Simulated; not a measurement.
**AlPO4: relaxation**

Aim: for AlPO4, relax the crystal.

Program: an electronic-structure code. Level of theory: DFT PBE+D3(BJ), scalar-relativistic, plane waves, PAW. These are calculated values, not measurements.

### 1 The starting structure

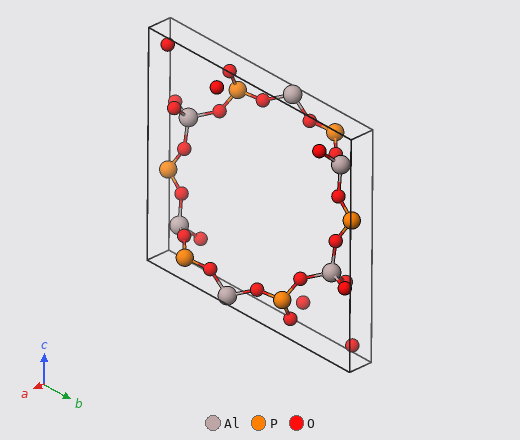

Start, viewed slightly off an axis; aluminium light grey, phosphorus orange, oxygen red.

Coordinates:

```
Al P O
1.0
     5.17383    0.00000    0.00000
    -0.47645   12.66286    0.00000
    -0.37608   -5.92517   11.20837
Al P O
6 6 24
Direct
  0.29029 0.08094 0.15830
  0.70971 0.91906 0.84170
  0.28254 0.63389 0.98822
  0.71746 0.36611 0.01178
  0.29386 0.12324 0.64251
  0.70614 0.87676 0.35749
  0.20686 0.83683 0.91991
  0.79314 0.16317 0.08009
  0.22657 0.01840 0.36539
  0.77343 0.98160 0.63461
  0.20535 0.35559 0.86930
  0.79465 0.64441 0.13070
  0.26434 0.08884 0.29722
  0.73566 0.91116 0.70278
  0.24152 0.71489 0.91142
  0.75848 0.28511 0.08858
  0.24290 0.93185 0.05060
  0.75710 0.06815 0.94940
  0.59626 0.13819 0.15358
  0.40374 0.86181 0.84642
  0.93634 0.83713 0.87019
  0.06366 0.16287 0.12981
  0.28559 0.10293 0.49744
  0.71441 0.89707 0.50256
  0.23599 0.48299 0.88766
  0.76401 0.51701 0.11234
  0.94719 0.96820 0.34410
  0.05281 0.03180 0.65590
  0.59202 0.08442 0.67709
  0.40798 0.91558 0.32291
  0.59692 0.66397 0.05060
  0.40308 0.33603 0.94940
  0.93474 0.33054 0.89955
  0.06526 0.66946 0.10045
  0.24640 0.27131 0.73918
  0.75360 0.72869 0.26082
```

Source of the structure: the Materials Project (structure only).

### 2 A first look at the start

The input, input.yaml:

```yaml
crystal:
  lattice:
    - [5.1738263997, 0.0, 0.0]
    - [-0.4764496607, 12.6628604699, 0.0]
    - [-0.3760774253, -5.9251663666, 11.2083677286]
  atoms:
    - { symbol: Al, position: [0.29028739, 0.08093523, 0.15829638] }
    - { symbol: Al, position: [0.70971261, 0.91906477, 0.84170362] }
    - { symbol: Al, position: [0.28253514, 0.63389432, 0.98822466] }
    - { symbol: Al, position: [0.71746486, 0.36610568, 0.01177534] }
    - { symbol: Al, position: [0.2938597, 0.1232351, 0.64251323] }
    - { symbol: Al, position: [0.7061403, 0.8767649, 0.35748677] }
    - { symbol: P, position: [0.20686371, 0.83683354, 0.91991275] }
    - { symbol: P, position: [0.79313629, 0.16316646, 0.08008725] }
    - { symbol: P, position: [0.22656852, 0.01839899, 0.36539032] }
    - { symbol: P, position: [0.77343148, 0.98160101, 0.63460968] }
    - { symbol: P, position: [0.20535001, 0.35559092, 0.86929613] }
    - { symbol: P, position: [0.79464999, 0.64440908, 0.13070387] }
    - { symbol: O, position: [0.26434385, 0.08884214, 0.29722216] }
    - { symbol: O, position: [0.73565615, 0.91115786, 0.70277784] }
    - { symbol: O, position: [0.2415244, 0.71488627, 0.91141763] }
    - { symbol: O, position: [0.7584756, 0.28511373, 0.08858237] }
    - { symbol: O, position: [0.24289993, 0.93185204, 0.0506033] }
    - { symbol: O, position: [0.75710007, 0.06814796, 0.9493967] }
    - { symbol: O, position: [0.59626398, 0.1381875, 0.15358424] }
    - { symbol: O, position: [0.40373602, 0.8618125, 0.84641576] }
    - { symbol: O, position: [0.9363415, 0.8371346, 0.87019207] }
    - { symbol: O, position: [0.0636585, 0.1628654, 0.12980793] }
    - { symbol: O, position: [0.28558938, 0.10292705, 0.49743879] }
    - { symbol: O, position: [0.71441062, 0.89707295, 0.50256121] }
    - { symbol: O, position: [0.23599091, 0.48299462, 0.88765851] }
    - { symbol: O, position: [0.76400909, 0.51700538, 0.11234149] }
    - { symbol: O, position: [0.94718966, 0.96820031, 0.34409535] }
    - { symbol: O, position: [0.05281034, 0.03179969, 0.65590465] }
    - { symbol: O, position: [0.59202108, 0.08442457, 0.67709463] }
    - { symbol: O, position: [0.40797892, 0.91557543, 0.32290537] }
    - { symbol: O, position: [0.59691871, 0.66396507, 0.05059938] }
    - { symbol: O, position: [0.40308129, 0.33603493, 0.94940062] }
    - { symbol: O, position: [0.93474361, 0.33053587, 0.8995492] }
    - { symbol: O, position: [0.06525639, 0.66946413, 0.1004508] }
    - { symbol: O, position: [0.24640494, 0.27131377, 0.73917537] }
    - { symbol: O, position: [0.75359506, 0.72868623, 0.26082463] }
basis:
  ecutwfc: 420
kpoints:
  mp_grid: { grid: [4, 2, 2] }
hamiltonian:
  xc: pbe
  dispersion: d3bj
scf:
  occupations: { method: gaussian, width: 0.1 }
output:
  forces: true
  stress: true
  eigenvalues: true
```

The run is started by

```console
$ dft run input.yaml --threads 8 --pin off --max-ram 16384MiB --backend cpu --events-out ev --progress --plain --runs-dir out
```

The program printed (excerpt; [...] marks lines left out):

```text
Warning: RAYON_NUM_THREADS=8 ignored (pool sized by the plan → 8); use --threads N
[...]
Pseudopotentials: kind: paw
Pseudopotential: Al, paw, valence charge 3, recommended cutoff 420 eV (normal), Al.paw
Pseudopotential: P, paw, valence charge 5, recommended cutoff 420 eV (normal), P.paw
Pseudopotential: O, paw, valence charge 6, recommended cutoff 420 eV (normal), O.paw
Functional definition: PBE
[...]
Crystal: 36 atoms, lattice volume = 734.321 Å³
Basis set: ecut = 420 eV, 14321 PW (Γ), exchange–correlation on 72×180×180 points (8 copies of the dense FFT grid, shifted against one another)
Bands: 132, of which v1, the nominal top of the filled ones, is band 96 counted from 1 (95 counted from 0)
Symmetry: 2 space group operations
[...]
E sigma→0 (E₀):  -21415.872334 eV
Fermi energy:    1.470929 eV
[...]
--- Forces (eV/Å), atoms counted from 1 ---
  atom   1  Al    -0.01540065    -0.04162459    -0.08066919
  atom   2  Al     0.01540065     0.04162459     0.08066919
  atom   3  Al    -0.01923462    -0.03464115     0.04802621
  atom   4  Al     0.01923462     0.03464115    -0.04802621
  atom   5  Al    -0.00087437    -0.05731686    -0.01241925
  atom   6  Al     0.00087437     0.05731686     0.01241925
  atom   7  P      0.03041679     0.13114377     0.16385662
  atom   8  P     -0.03041679    -0.13114377    -0.16385662
[...]
--- Stress (GPa, compression-positive) ---
        2.999261       0.018165       0.011996
        0.018169       3.232059      -0.033219
        0.012010      -0.033223       3.211536
  P = ⅓ Tr σ = 3.1476 GPa (31.476 kbar)
--- Band table (eV; the first three rows and the last of 12) ---
[...]
```

Run time: 22 s. Hardware: 8 threads of Arm Neoverse N1, shared host; peak memory 4.3 GiB.

Read-out: pressure 3.1 GPa, largest force 0.70 eV/Å, gap on this mesh 5.80 eV. Stress or forces are large, so a loose relaxation on a coarse mesh comes first.

### 3 Coarse relaxation

Changes to input.yaml since step 2:

```diff
@@ -55 +55,6 @@
   eigenvalues: true
+relax:
+  adjacent_minimum: "off"
+  f_tol: 0.05
+  max_steps: 70
+  cell: { stress_tol: 0.5 }
```

The run is started by

```console
$ dft run input.yaml --threads 8 --pin off --max-ram 16384MiB --backend cpu --events-out ev --progress --plain --runs-dir out
```

The program printed:

```text
Warning: RAYON_NUM_THREADS=8 ignored (pool sized by the plan → 8); use --threads N
Engine: dft, aarch64-unknown-linux-gnu
[... 5 set-up lines as earlier in the session ...]
  parameter kappa = 0.804
  parameter beta = 0.06672455060314922
  exchange = pbe_x(kappa = kappa, mu = beta*pi^2/3)
  correlation = pbe_c(beta = beta)
Crystal: 36 atoms, lattice volume = 734.321 Å³
Basis set: ecut = 420 eV, 14321 PW (Γ), exchange–correlation on 72×180×180 points (8 copies of the dense FFT grid, shifted against one another)
Bands: 132, of which v1, the nominal top of the filled ones, is band 96 counted from 1 (95 counted from 0)
[... 1 set-up line as earlier in the session ...]
Space group: P-1 (ITA 2), of the structure as read, at distance tolerance 9.0e-5 Å
k-points: 12 of 16
Non-local potential: Al, projectors of the file, l = 0: 2, l = 1: 2, l = 2: 1
Non-local potential: P, projectors of the file, l = 0: 2, l = 1: 2, l = 2: 2
Non-local potential: O, projectors of the file, l = 0: 2, l = 1: 2, l = 2: 1
PAW form: soft (Blöchl's): semilocal exchange-correlation on the pseudo side does not see the compensation charge
PAW one-centre angular grid: Al, 110 points (default); XC on 64 Gauss nodes
PAW one-centre angular grid: P, 110 points (default); XC on 64 Gauss nodes
PAW one-centre angular grid: O, 110 points (default); XC on 64 Gauss nodes
Initial density: superposition of atomic densities (neutral atoms: chi_scale 0, normalization atom), corrected by the library's trained network
Initial wavefunctions: pseudopotential atomic-orbital guess
Functional: x = pbe(κ = 0.804, μ = 0.2195149727645171), c = pbe(β = 0.06672455060314922)
SCF iter   1: F=—  HF=-21415.859640 eV  |F-HF|=—  |Δ(HF+E_count)|=         —  Δρ=1.23e-3  dr2=1.01e-2  ethr=1.77e-3  ⟨swp⟩=9.7  Hψ=9122  notcnv=0  defer=109
preconditioner: auto → Resta (q_TF=auto, 2.182 Å⁻¹)  ε∞=2.3  [insulator: Δε(μ)=5.815 eV  Ē_g=16.521 eV  σ=0.100 eV  W_gap=1.00  n_scr=128 (ndim 8)  ℏωp=19.0 eV  f_vac=0.413  D(μ)=0.00/eV (n_scr^D=0)  ε∞_Penn≈2.3  vacuum switching on, ρ_ref=2.0e-2 e/Å³]
SCF iter   2: F=—  HF=-21415.868426 eV  |F-HF|=—  |Δ(HF+E_count)|=   8.79e-3  Δρ=6.32e-4  dr2=1.88e-3  ethr=5.24e-6  ⟨swp⟩=2.0  Hψ=3041  notcnv=0  defer=172
SCF iter   3: F=—  HF=-21415.872120 eV  |F-HF|=—  |Δ(HF+E_count)|=   3.69e-3  Δρ=2.81e-4  dr2=4.60e-4  ethr=9.79e-7  ⟨swp⟩=2.0  Hψ=2227  notcnv=0  defer=172
SCF iter   4: F=—  HF=-21415.872631 eV  |F-HF|=—  |Δ(HF+E_count)|=   5.11e-4  Δρ=6.76e-5  dr2=2.90e-5  ethr=2.40e-7  ⟨swp⟩=2.9  Hψ=2251  notcnv=0  defer=172
SCF iter   5: F=—  HF=-21415.872330 eV  |F-HF|=—  |Δ(HF+E_count)|=   3.01e-4  Δρ=2.21e-5  dr2=2.13e-6  ethr=1.51e-8  ⟨swp⟩=2.1  Hψ=2463  notcnv=0  defer=349
SCF iter   6: F=—  HF=-21415.872334 eV  |F-HF|=—  |Δ(HF+E_count)|=   3.51e-6  Δρ=9.24e-6  dr2=4.64e-7  ethr=1.11e-9  ⟨swp⟩=2.0  Hψ=2387  notcnv=0  defer=349
SCF iter   7: F=-21415.872334 eV  HF=-21415.872334 eV  |F-HF|=3.19e-8  |Δ(HF+E_count)|=   9.77e-8  Δρ=2.01e-6  dr2=1.82e-8  ethr=5.21e-11  ⟨swp⟩=19.9  Hψ=12446  notcnv=0
SCF 1 converged in 7 iterations: F = -21415.872334 eV  dr2 = 1.82e-8
relax step   1: F+E_penalty+E_count = -21415.87233377 eV  Δ(F+E_penalty+E_count) = +0.000e0 eV  max|allowed force component| = 6.845e-1 eV/Å  Δτ_max = 0.0000 Å  P = +3.148 GPa  Ω = 734.321 Å³  (7 SCF iters, dr2 threshold 1.00e-7 eV, accepted)
[... 12 lines left out ...]
relax step   2: F+E_penalty+E_count = -21415.99854360 eV  Δ(F+E_penalty+E_count) = -1.262e-1 eV  max|allowed force component| = 3.793e-1 eV/Å  Δτ_max = 0.0044 Å  P = +1.653 GPa  Ω = 742.117 Å³  energy of the carried Pulay correction = -1.871e-2 eV  (5 SCF iters, dr2 threshold 3.60e-6 eV, accepted)
[... 11 lines left out ...]
relax step   3: F+E_penalty+E_count = -21416.04766706 eV  Δ(F+E_penalty+E_count) = -4.912e-2 eV  max|allowed force component| = 1.032e-1 eV/Å  Δτ_max = 0.0108 Å  P = +0.004 GPa  Ω = 750.114 Å³  energy of the carried Pulay correction = -3.771e-2 eV  (6 SCF iters, dr2 threshold 3.60e-6 eV, accepted)
[... 12 lines left out ...]
relax step   4: F+E_penalty+E_count = -21416.15490487 eV  Δ(F+E_penalty+E_count) = -1.072e-1 eV  max|allowed force component| = 1.624e-1 eV/Å  Δτ_max = 0.2000 Å  P = +0.078 GPa  Ω = 727.361 Å³  energy of the carried Pulay correction = +1.688e-2 eV  (7 SCF iters, dr2 threshold 6.66e-7 eV, accepted)
[... 11 lines left out ...]
relax step   5: F+E_penalty+E_count = -21416.16683265 eV  Δ(F+E_penalty+E_count) = -1.193e-2 eV  max|allowed force component| = 1.941e-2 eV/Å  Δτ_max = 0.0562 Å  P = -0.016 GPa  Ω = 728.185 Å³  energy of the carried Pulay correction = +1.487e-2 eV  (6 SCF iters, dr2 threshold 1.65e-6 eV, accepted)
[... 8 lines left out ...]
relax step   6: F+E_penalty+E_count = -21416.15453666 eV  Δ(F+E_penalty+E_count) = +1.230e-2 eV  max|allowed force component| = 1.920e-2 eV/Å  Δτ_max = 0.0000 Å  P = -0.044 GPa  Ω = 728.185 Å³  stress off target by 9.97e-2 GPa  SCF on the basis re-selected at this cell (its energy is not comparable with the rows above)  (4 SCF iters)
basis re-selected at this cell: Δ(F+E_penalty+E_count) = +1.230e-2 eV, ΔP = -0.028 GPa vs the last step (what re-selecting the basis moved, of the pressure what is left beyond the Pulay correction that the steps carried, after the strain that the cell walked since its last selection, with what the two solves' SCF thresholds leave and, on support functions, any second-order correction that the steps lacked; it is no measure of the basis error at this ecutwfc). This SCF's stress stands 9.97e-2 GPa from its target on what of the cell is left free (relax.cell.stress_tol is 5.00e-1 GPa) and its largest allowed force component is 1.92e-2 eV/Å (relax.f_tol is 5.00e-2 eV/Å): within both
SCF converged after 4 iterations
Free energy (F): -21416.154537 eV
Harris-Foulkes:  -21416.154537 eV  (|F-HF|=5.66e-9)
Internal energy: -21416.154537 eV  (E = F + TS)
E sigma→0 (E₀):  -21416.154537 eV
Fermi energy:    1.429828 eV
--- Per-component energies (eV) ---
  E_band       = -1600.279696
  E_kinetic    = 4895.580981
  E_local      = -25599.974702  (includes V_loc(G=0)·N_el)
  E_nonlocal   = 1393.481457
  E_hartree    = 10740.082756
  E_xc         = -2396.779454
  E_vxc        = -2821.479540  (∫ρ·V_xc dr)
  E_paw        = -10033.944344  (= ΣΔE_a)
  E_vpaw       = -948.120114  (= ΣTr[D̂ρ^β])
  E_aug_tail   = 0.060816  (compensation charges beyond the density's cutoff)
  E_ewald      = -411.038643
  E_disp       = -3.623404  (pairwise vdW)
  E_smearing   = -0.000000  (= −TS)
  E_closure    = -0.000000  (closes the sum)
  Σ components = -21416.154537   (vs F -21416.154537, Δ=0.00e0)
--- Forces (eV/Å), atoms counted from 1 ---
  atom   1  Al     0.00947531    -0.00559887    -0.00271235
  atom   2  Al    -0.00947531     0.00559887     0.00271235
  atom   3  Al     0.00867500    -0.01920020     0.00086503
  atom   4  Al    -0.00867500     0.01920020    -0.00086503
  atom   5  Al     0.01420416     0.00847588    -0.01835941
  atom   6  Al    -0.01420416    -0.00847588     0.01835941
  atom   7  P     -0.00216902     0.01845051     0.00011426
  atom   8  P      0.00216902    -0.01845051    -0.00011426
  atom   9  P      0.01703159    -0.00056000     0.01002610
  atom  10  P     -0.01703159     0.00056000    -0.01002610
  atom  11  P     -0.00371011     0.01708492     0.00522118
  atom  12  P      0.00371011    -0.01708492    -0.00522118
  atom  13  O     -0.00269045     0.00370217     0.00198938
  atom  14  O      0.00269045    -0.00370217    -0.00198938
  atom  15  O      0.00149705    -0.00129112    -0.00576062
  atom  16  O     -0.00149705     0.00129112     0.00576062
  atom  17  O     -0.00309155    -0.00873322    -0.00020900
  atom  18  O      0.00309155     0.00873322     0.00020900
  atom  19  O      0.01021153     0.00143289    -0.01156849
  atom  20  O     -0.01021153    -0.00143289     0.01156849
  atom  21  O      0.00867215    -0.00317512     0.00233514
  atom  22  O     -0.00867215     0.00317512    -0.00233514
  atom  23  O      0.00012875     0.01101635     0.00108939
  atom  24  O     -0.00012875    -0.01101635    -0.00108939
  atom  25  O      0.01303931     0.00886010    -0.01148459
  atom  26  O     -0.01303931    -0.00886010     0.01148459
  atom  27  O      0.00622126     0.00184715    -0.00225574
  atom  28  O     -0.00622126    -0.00184715     0.00225574
  atom  29  O      0.00837405    -0.00422310     0.00347035
  atom  30  O     -0.00837405     0.00422310    -0.00347035
  atom  31  O     -0.01103599     0.01218400    -0.00512190
  atom  32  O      0.01103599    -0.01218400     0.00512190
  atom  33  O      0.00162768    -0.01411376     0.00379301
  atom  34  O     -0.00162768     0.01411376    -0.00379301
  atom  35  O     -0.00508209    -0.00975293     0.01513605
  atom  36  O      0.00508209     0.00975293    -0.01513605
  max |Σ_I F_I| component: 0.00e0 eV/Å
--- Stress (GPa, compression-positive) ---
       -0.092603      -0.018375      -0.017733
       -0.018370      -0.033352       0.015639
       -0.017721       0.015632      -0.006520
  P = ⅓ Tr σ = -0.0442 GPa (-0.442 kbar)
--- Band table (eV; the first three rows and the last of 12) ---
  k-point 0: bands = ["-21.5898", "-21.4774", "-21.4551", "-21.3991", "-21.3738", "-21.3255", "-19.3398", "-19.2487", "-19.2287", "-19.1985", "-19.1736", "-18.9772", "-18.9678", "-18.9576", "-18.9399", "-18.9381", "-18.9376", "-18.9289", "-18.9281", "-18.9041", "-18.9023", "-18.8947", "-18.8881", "-18.8781", "-10.5498", "-9.8965", "-9.8777", "-9.7149", "-9.5928", "-9.3195", "-8.2585", "-7.8903", "-7.7505", "-7.3134", "-7.3059", "-7.0779", "-6.9361", "-6.8966", "-6.8921", "-6.8437", "-6.7486", "-6.7245", "-6.6929", "-6.6415", "-6.6244", "-6.5249", "-6.5051", "-6.2906", "-4.7123", "-4.6073", "-4.5526", "-4.3079", "-4.2524", "-4.2116", "-4.1453", "-4.0560", "-3.9954", "-3.9579", "-3.8605", "-3.8592", "-3.6851", "-3.5952", "-3.5042", "-3.4384", "-3.4202", "-3.3618", "-3.3306", "-3.2674", "-3.2296", "-3.2038", "-3.1764", "-3.1728", "-3.1462", "-3.1444", "-3.1170", "-3.1165", "-3.0993", "-3.0799", "-2.4213", "-2.3391", "-2.2419", "-2.1165", "-2.0956", "-2.0337", "-1.9906", "-1.9490", "-1.8912", "-1.8576", "-1.8251", "-1.7492", "-1.6879", "-1.6751", "-1.5977", "-1.5099", "-1.4489", "-1.4338", "4.2919", "5.6569", "5.6932", "5.9745", "5.9967", "6.3071", "6.5017", "7.1832", "7.4417", "7.6114", "7.6583", "7.7137", "7.8049", "7.8115", "7.8227", "7.8734", "8.0081", "8.1890", "8.2473", "8.3450", "8.3560", "8.4185", "8.4719", "8.5699", "8.6418", "8.6823", "8.6926", "8.7961", "8.8297", "8.8930", "8.9722", "9.0602", "9.3721", "9.4483", "9.4892", "9.6281"]
[... 3 lines left out ...]
--- Relaxed structure (5 steps of the walk, 5 accepted, 1 SCFs on fresh bases) ---
  F+E_penalty+E_count = -21416.15453666 eV   max|allowed force component| = 1.920e-2 eV/Å   (the final SCF, on the basis selected at the relaxed cell)
  cell:  # Å, volume = 728.1849 Å³
    - [5.122375012252361, -0.022197337160421955, -0.01698776425108861]
    - [-0.526039223115286, 12.61993484657375, 0.04779096155068936]
    - [-0.38371828617713055, -5.861593909013691, 11.246444007531535]
  atoms:
    - { symbol: Al, position: [0.3057989346331916, 0.07802449802441906, 0.15666836625875388] }
    - { symbol: Al, position: [0.6942010653668083, 0.9219755019755809, 0.843331633741246] }
    - { symbol: Al, position: [0.2915200989041698, 0.6328268493449388, 0.9847758399409084] }
    - { symbol: Al, position: [0.7084799010958301, 0.3671731506550614, 0.015224160059091585] }
    - { symbol: Al, position: [0.3014803757905768, 0.1204034799472086, 0.6436183085847718] }
    - { symbol: Al, position: [0.6985196242094232, 0.8795965200527912, 0.35638169141522824] }
    - { symbol: P, position: [0.18863461908387025, 0.8386728275602021, 0.9248696034453517] }
    - { symbol: P, position: [0.8113653809161298, 0.16132717243979797, 0.07513039655464822] }
    - { symbol: P, position: [0.22267413610099485, 0.024980684332612885, 0.36807620008136627] }
    - { symbol: P, position: [0.7773258638990049, 0.9750193156673871, 0.6319237999186336] }
    - { symbol: P, position: [0.19550547328683004, 0.3537449150356288, 0.8707437918231378] }
    - { symbol: P, position: [0.8044945267131699, 0.646255084964371, 0.12925620817686195] }
    - { symbol: O, position: [0.27177374048159214, 0.09811119552248765, 0.30073555261078094] }
    - { symbol: O, position: [0.7282262595184077, 0.9018888044775122, 0.6992644473892189] }
    - { symbol: O, position: [0.23718207026426835, 0.7119435284164263, 0.9046704215954023] }
    - { symbol: O, position: [0.7628179297357315, 0.2880564715835738, 0.09532957840459724] }
    - { symbol: O, position: [0.23752938057544332, 0.9255440200674662, 0.058676146628896975] }
    - { symbol: O, position: [0.7624706194245569, 0.07445597993253356, 0.9413238533711028] }
    - { symbol: O, position: [0.6289197863395127, 0.12405853535166692, 0.14855124730733557] }
    - { symbol: O, position: [0.3710802136604873, 0.875941464648333, 0.8514487526926643] }
    - { symbol: O, position: [0.9031979253900431, 0.8388089326776491, 0.8832840627422477] }
    - { symbol: O, position: [0.09680207460995706, 0.16119106732235072, 0.11671593725775178] }
    - { symbol: O, position: [0.29350376066079076, 0.10821543278882234, 0.5004481036760874] }
    - { symbol: O, position: [0.7064962393392092, 0.8917845672111775, 0.4995518963239125] }
    - { symbol: O, position: [0.23879467939290472, 0.4810616230550101, 0.8848422514623621] }
    - { symbol: O, position: [0.7612053206070953, 0.5189383769449899, 0.11515774853763763] }
    - { symbol: O, position: [0.9314404345173357, 0.9810960101299812, 0.34838097238979515] }
    - { symbol: O, position: [0.06855956548266437, 0.018903989870018678, 0.6516190276102047] }
    - { symbol: O, position: [0.6090093363575068, 0.0842557132600926, 0.6777519929222628] }
    - { symbol: O, position: [0.39099066364249313, 0.915744286739907, 0.322248007077737] }
    - { symbol: O, position: [0.6173914388869729, 0.6651061917444784, 0.042260032834823484] }
    - { symbol: O, position: [0.38260856111302716, 0.3348938082555214, 0.9577399671651763] }
    - { symbol: O, position: [0.9121417019569162, 0.3308719993225784, 0.8963779095776396] }
    - { symbol: O, position: [0.08785829804308393, 0.6691280006774216, 0.10362209042236008] }
    - { symbol: O, position: [0.2446071346367989, 0.2671447747337558, 0.7416571241353891] }
    - { symbol: O, position: [0.7553928653632013, 0.7328552252662444, 0.2583428758646109] }
```

It took 2.9 min on 8 threads of Arm Neoverse N1, shared host; peak memory 4.4 GiB.

Relaxation path:

```
step  E - E(step 1) (eV/cell)  largest force component (eV/Å)  pressure (GPa)  volume (Å³)
   1                   0.0000                          0.6845            3.15       734.32
   2                  -0.1262                          0.3793            1.65       742.12
   3                  -0.1753                          0.1032            0.00       750.11
   4                  -0.2826                          0.1624            0.08       727.36
   5                  -0.2945                          0.0194           -0.02       728.18
   6                  -0.2822                          0.0192           -0.04       728.18
```

Step 1 is the start. Step 6 repeats the geometry before it on a plane-wave basis chosen anew for that cell, so its energy need not be comparable with the rows above.

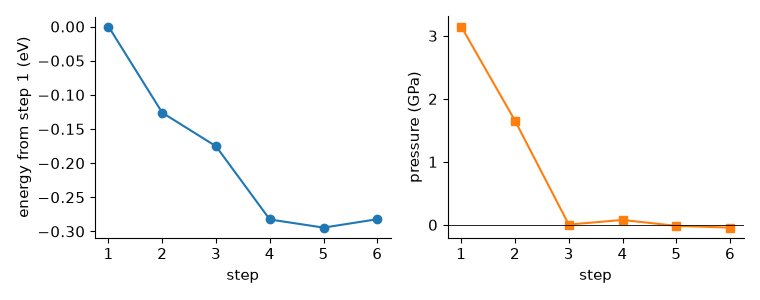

Energy and pressure along the relaxation.

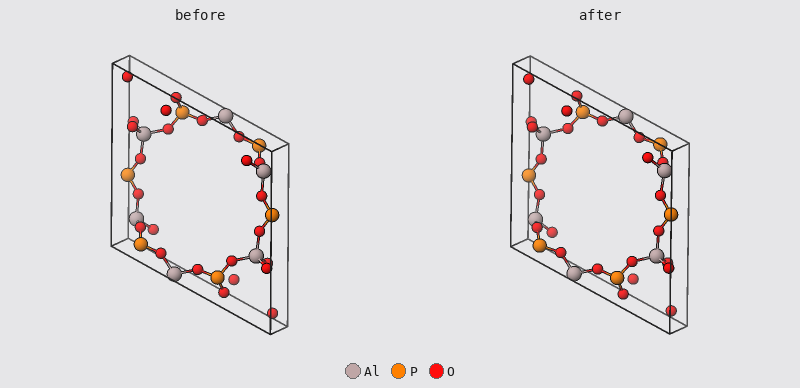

The structure before (left) and after (right) the relaxation, drawn at the same scale.

|  | before | after | change |
| --- | --- | --- | --- |
| a (Å) | 5.174 | 5.122 | -1.0 % |
| b (Å) | 12.672 | 12.631 | -0.3 % |
| c (Å) | 12.684 | 12.688 | 0.0 % |
| α (°) | 117.76 | 117.19 | -0.5 % |
| β (°) | 91.70 | 91.79 | +0.1 % |
| γ (°) | 92.15 | 92.64 | +0.5 % |
| volume (Å³/atom) | 20.40 | 20.23 | -0.8 % |
| shortest distance (Å) | 1.516 | 1.535 | +1.2 % |
| space group (0.01 Å) | P-1 | P-1 | same |

The run keeps the 2 symmetry operations of the start, so it could not have lowered the symmetry.

(Part 1 of 2 ends here.)
